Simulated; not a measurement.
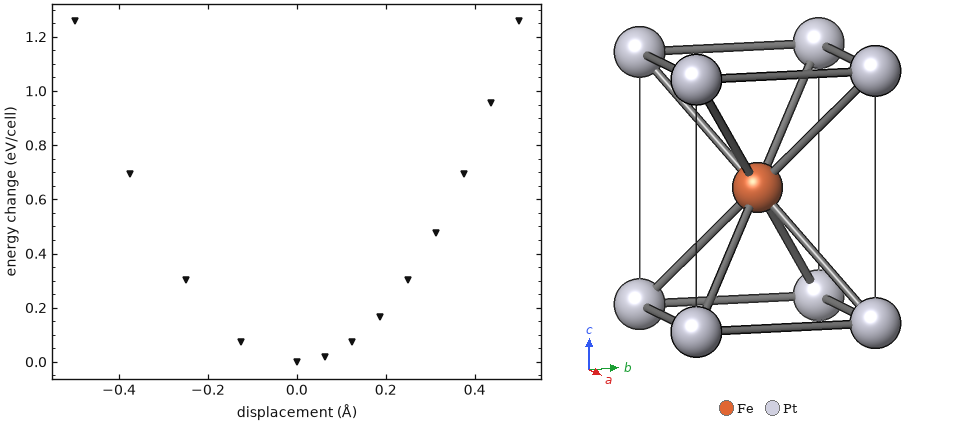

The plot gives the computed energy change against displacement for FePt, space group P4/mmm (No. 123). The cell is drawn beside the plot.

The given structure:
```
CELL_PARAMETERS angstrom
2.72165 0.00000 0.00000
0.00000 2.72165 0.00000
0.00000 0.00000 3.70000
ATOMIC_POSITIONS crystal
Fe 0.50000 0.50000 0.50000
Pt 0.00000 0.00000 0.00000
```

Calculation: all atoms of one element of a crystal moved along a line, all else fixed, by plane-wave density functional theory with PAW datasets, free energies less that of the undisturbed cell, pressure positive in compression; scalar-relativistic. Level: PBE, collinear spin.

wave cutoff 420 eV; k mesh 18×18×14; occupations Gaussian; smearing width 0.15 eV; k shift (0, 0, 0) (mesh steps); start as given; moved element Pt; direction (0, 0, 1) (Cartesian unit vector).

The points at displacement −0.375, −0.125, 0.25 and 0.5 follow from computed ones by symmetry.

From this curve and the settings, what does the calculation give for the force along the direction (sum over moved atoms), pressure and total moment at the same points?

The force along the direction (sum over moved atoms) falls from 5.2 eV/Å at displacement −0.5000 Å to −5.2 eV/Å at 0.5000 Å, and changes sign near 0.00 Å. The pressure goes from 33.9 GPa at displacement −0.5000 Å to 33.9 GPa at 0.5000 Å, not monotonically, with a low of 5.0 GPa at 0.0000 Å. The total moment goes from 3.229 μB/cell at displacement −0.5000 Å to 3.229 μB/cell at 0.5000 Å, not monotonically, with a low of 3.220 μB/cell at −0.3750 Å and a high of 3.281 μB/cell at 0.0000 Å.

```csv
displacement (Å),force along the direction (sum over moved atoms) (eV/Å),pressure (GPa),total moment (μB/cell)
-0.5000,5.2,33.9,3.229
-0.3750,3.8,20.9,3.220
-0.2500,2.5,11.9,3.240
-0.1250,1.2,6.7,3.270
0.0000,0.0,5.0,3.281
0.0625,-0.6,5.4,3.278
0.1250,-1.2,6.7,3.270
0.1875,-1.8,8.8,3.257
0.2500,-2.5,11.9,3.240
0.3125,-3.1,15.9,3.223
0.3750,-3.8,20.9,3.220
0.4375,-4.5,27.0,3.230
0.5000,-5.2,33.9,3.229
```

Note: reference crystal is not relaxed; state may not be the lowest.

Cost: 9 of the runs behind this (PBE single point; inputs of 2 atoms) took 52 to 95 s of wall time each (median 73 s), on one thread of virtual AMD Turin (Zen 5). Launch command: `dft run input.yaml --threads 1 --pin off --max-ram 2560MiB --backend cpu --events-out ev --progress --plain --runs-dir out`. The hosts were shared, and the program was a development build.
